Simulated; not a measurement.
## A series of single points on GaN

System: GaN (2 atoms in the cell).
Method: Kohn-Sham DFT of a periodic cell, HSE06, built-in PAW, no spin polarisation.

The 6 runs differ only in the geometry, by an even scaling of the cell at fixed fractional positions. The structure derives from a Materials Project entry.

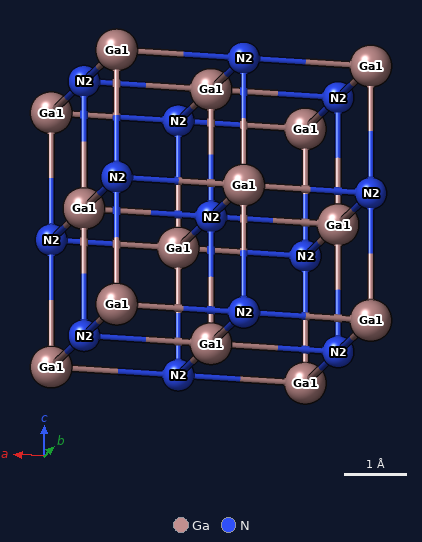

Figure 1. The structure of run 4 (ball-and-stick view of the cell 4 times as large as that of the calculation, set on its symmetry axes, seen at an oblique angle; atoms are numbered from 1 in the order of the input).

### Input of run 4
```yaml
crystal:
  lattice:
    - [0.0, 2.1493760412, 2.1493760412]
    - [2.1493760412, 0.0, 2.1493760412]
    - [2.1493760412, 2.1493760412, 0.0]
  atoms:
    - { symbol: Ga, position: [0.0, 0.0, 0.0] }
    - { symbol: "N", position: [0.5, 0.5, 0.5] }
hamiltonian:
  xc: hse06
  pseudopotentials: { kind: paw }
kpoints:
  mp_grid: { grid: [6, 6, 6] }
scf:
  occupations: { method: fermi_dirac, width: 0.05 }
output:
  forces: true
  stress: true
  eigenvalues: true
```

Run 5 differs from it as follows:
```diff
-    - [0.0, 2.1493760412, 2.1493760412]
-    - [2.1493760412, 0.0, 2.1493760412]
-    - [2.1493760412, 2.1493760412, 0.0]
+    - [0.0, 2.1633334196, 2.1633334196]
+    - [2.1633334196, 0.0, 2.1633334196]
+    - [2.1633334196, 2.1633334196, 0.0]
```

### Results, with one run withheld

| run | volume per atom (Å³) | free energy per atom, from the lowest run given (meV) | pressure (GPa) | gap on the mesh (eV) |
| --- | --- | --- | --- | --- |
| 1 | 9.346 | 0.00 | −0.76 | 1.92 |
| 2 | 9.540 | 4.10 | −5.65 | 1.76 |
| 3 | 9.735 | 13.57 | −10.01 | 1.61 |
| 4 | 9.930 | 28.15 | −13.89 | 1.47 |
| 5 | 10.124 | ? | ? | ? |
| 6 | 10.319 | 70.18 | −20.45 | 1.19 |

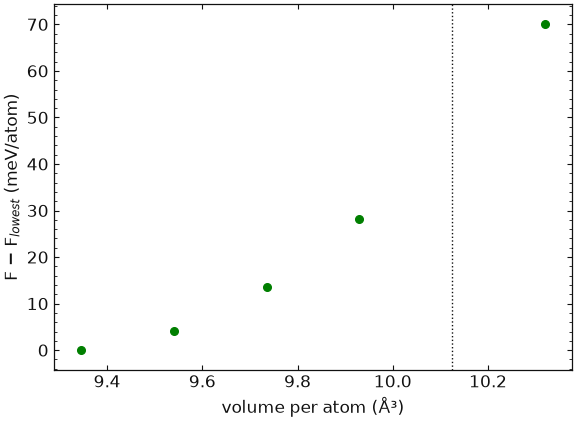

Figure 2. Free energy per atom of the runs given; the dotted line marks run 5.

Fit the runs given and predict run 5.

A cubic polynomial in V^(−2/3) (the Birch–Murnaghan form), fitted to the 5 runs given, misses them by at most 0.04 meV per atom. With x = V^(−2/3) − 0.21889 Å⁻², it reads F = 15.517 − 4413.3 x + 3.136e+05 x² − 2.7575e+05 x³ (meV per atom). At run 5 it gives 47.06 meV per atom, and the run itself gives 47.13. The slope of the fit gives a pressure −dF/dV of −17.37 GPa there, and the run prints −17.37 GPa. The fit has no minimum inside this range. The gap on the mesh goes, without turning, from 1.92 eV in run 1 to 1.19 eV in run 6; run 5 has 1.33 eV. These are gaps of this functional on this mesh, which can miss the band edges; they aren't the measured gap.

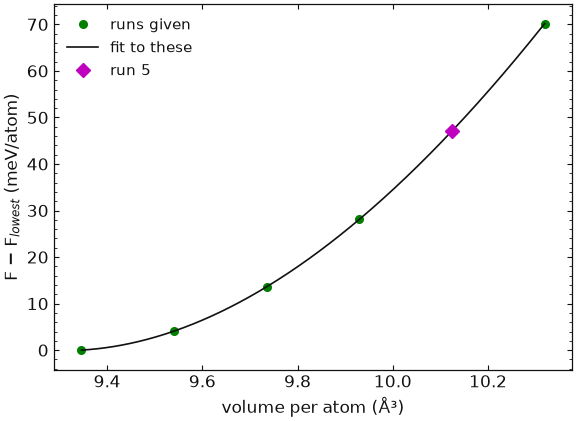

Figure 3. The fit and the withheld run.

### Output, shortened to warnings, some set-up lines, iterations and results (run 5)
```
Warning: output.stress: scf.convergence.dr2_threshold = 1e-7 eV (the SCF's general default) is looser than the 2e-10 eV advised for a printed stress (1e-10 eV for each atom of the cell: 2). What an SCF threshold leaves in a stress goes as its square root, and in the free energy as the threshold itself, and one threshold admits the most on a small cell: of the crystals measured, under no hybrid …
Warning: output.stress: scf.exx.energy_threshold = 1e-6 eV is looser than the 2e-8 eV advised for a stress under a hybrid functional (1e-8 eV for each atom of the cell: 2). Every SCF of the exchange loop can meet its threshold on dr2 while the loop round them stops early: no threshold on dr2 bounds what that leaves in the stress. Set scf.exx.energy_threshold to 2e-8 eV or tighter. The threshold …
Basis set: ecut = 420 eV, 411 PW (Γ), exchange–correlation on 48×48×48 points (8 copies of the dense FFT grid, shifted against one another)
Symmetry: 48 space group operations
k-points: 16 of 216
Initial density: superposition of atomic densities (neutral atoms: chi_scale 0, normalization atom), corrected by the library's trained network
[...]
SCF iter   1: F=—  HF=-4166.933151 eV  |F-HF|=—  |Δ(HF+E_count)|=         —  Δρ=2.66e-3  dr2=5.75e-4  ethr=1.77e-3  ⟨swp⟩=5.8  Hψ=864  notcnv=0
SCF iter   2: F=—  HF=-4166.933243 eV  |F-HF|=—  |Δ(HF+E_count)|=   9.26e-5  Δρ=1.16e-3  dr2=1.22e-4  ethr=3.20e-6  ⟨swp⟩=3.4  Hψ=477  notcnv=0
SCF iter   3: F=—  HF=-4166.933275 eV  |F-HF|=—  |Δ(HF+E_count)|=   3.13e-5  Δρ=3.56e-4  dr2=9.08e-6  ethr=3.83e-8  ⟨swp⟩=4.1  Hψ=877  notcnv=0  defer=1
SCF iter   4: F=—  HF=-4166.933267 eV  |F-HF|=—  |Δ(HF+E_count)|=   7.23e-6  Δρ=3.08e-5  dr2=1.43e-7  ethr=1.36e-8  ⟨swp⟩=4.1  Hψ=590  notcnv=0  defer=1
SCF iter   5: F=—  HF=-4166.933267 eV  |F-HF|=—  |Δ(HF+E_count)|=   4.88e-9  Δρ=8.50e-6  dr2=7.22e-9  ethr=2.14e-10  ⟨swp⟩=4.1  Hψ=587  notcnv=0  defer=1
[... 9 lines ...]
SCF 2 stopped early in 7 iterations: F = -4167.354635 eV  dr2 = 2.59e-6
SCF iter   1: F=—  HF=-4167.354314 eV  |F-HF|=—  |Δ(HF+E_count)|=         —  Δρ=3.44e-5  dr2=2.20e-7  ethr=7.98e-7  ⟨swp⟩=3.7  Hψ=472  notcnv=0
SCF iter   2: F=—  HF=-4167.354315 eV  |F-HF|=—  |Δ(HF+E_count)|=   9.54e-7  Δρ=1.84e-5  dr2=2.50e-8  ethr=2.02e-10  ⟨swp⟩=4.6  Hψ=773  notcnv=0
SCF iter   3: F=-4167.354315 eV  HF=-4167.354315 eV  |F-HF|=1.14e-9  |Δ(HF+E_count)|=   1.28e-9  Δρ=6.63e-6  dr2=4.88e-9  ethr=3.29e-11  ⟨swp⟩=3.8  Hψ=544  notcnv=0
SCF 3 converged in 3 iterations: F = -4167.354315 eV  dr2 = 4.88e-9
  Residual-converged pass: ⟨swp⟩=2.1  Hψ=327  notcnv=0  max |occ|·‖R‖ = 2.2e-6 eV (tolerance 2.4e-6 eV)  dr2=4.88e-9  dr2_onsite=1.03e-9  max |Δocc| = 4.4e-16
hybrid outer 2: dexx = +3.450e-7 eV, tail = 2.37e-8 eV, Δε = 2.87e-3 eV (about 9.28e-5 eV left of the loop's levels)
hybrid SCF converged: 2 outer / 10 inner (+6 warm-up), last move |dexx| = 3.45e-7 eV, tail = 2.37e-8 eV
Stability not checked: this state was not tested for a lower state beside it, because the functional holds exact exchange (a hybrid, or Hartree-Fock), whose exchange loop this test does not read (fock_operator; see scf.lower_state_search)
Free energy (F): -4167.354315 eV
Frozen-core exchange: fock
Harris-Foulkes:  -4167.354315 eV  (|F-HF|=1.14e-9)
Internal energy: -4167.354315 eV  (E = F + TS)
E sigma→0 (E₀):  -4167.354315 eV
Entropy (-TS):   -0.000000 eV (-0.000 meV/atom)
Fermi energy:    11.966384 eV
--- Per-component energies (eV) ---
  E_band       = -14.230455
  E_kinetic    = 244.451402
  E_local      = -1727.791588  (includes V_loc(G=0)·N_el)
  E_nonlocal   = 477.334199
  E_hartree    = 808.081036
  E_xc         = -102.449613
  E_vxc        = -105.872509  (∫ρ·V_xc dr)
  E_exx        = -61.716407  (= α·E_x^exact, valence–valence)
  E_paw        = -2089.496203  (= ΣΔE_a)
  E_vpaw       = -395.082048  (= ΣTr[D̂ρ^β])
  E_aug_tail   = -0.000018  (compensation charges beyond the density's cutoff)
  E_ewald      = -1715.857223
  E_core_change = 0.090099  (= ΣΔE_core)
  E_smearing   = -0.000000  (= −TS)
  E_closure    = -0.000000  (closes the sum)
  Σ components = -4167.354315   (vs F -4167.354315, Δ=0.00e0)
--- Forces (eV/Å), atoms counted from 1 ---
  atom   1  Ga     0.00000000     0.00000000    -0.00000000
  atom   2  N      0.00000000    -0.00000000    -0.00000000
  max |Σ_I F_I| component: 3.38e-28 eV/Å
--- Stress (GPa, compression-positive) ---
      -17.369118      -0.000000       0.000000
        0.000000     -17.369118       0.000000
       -0.000000      -0.000000     -17.369118
  P = ⅓ Tr σ = -17.3691 GPa (-173.691 kbar)
```

The program warns: the exchange loop's threshold is looser than advised for the stress; the SCF threshold is looser than advised for the printed stress.

Run times: 6 timed runs behind this (HSE06 single point; inputs of 2 atoms) needed 7.7 to 13 s of wall time each (median 9.8 s), on one NVIDIA H100 GPU, with 2 threads of AMD EPYC 7R13 (Zen 3). The hosts were shared with other jobs. The program was a development build.
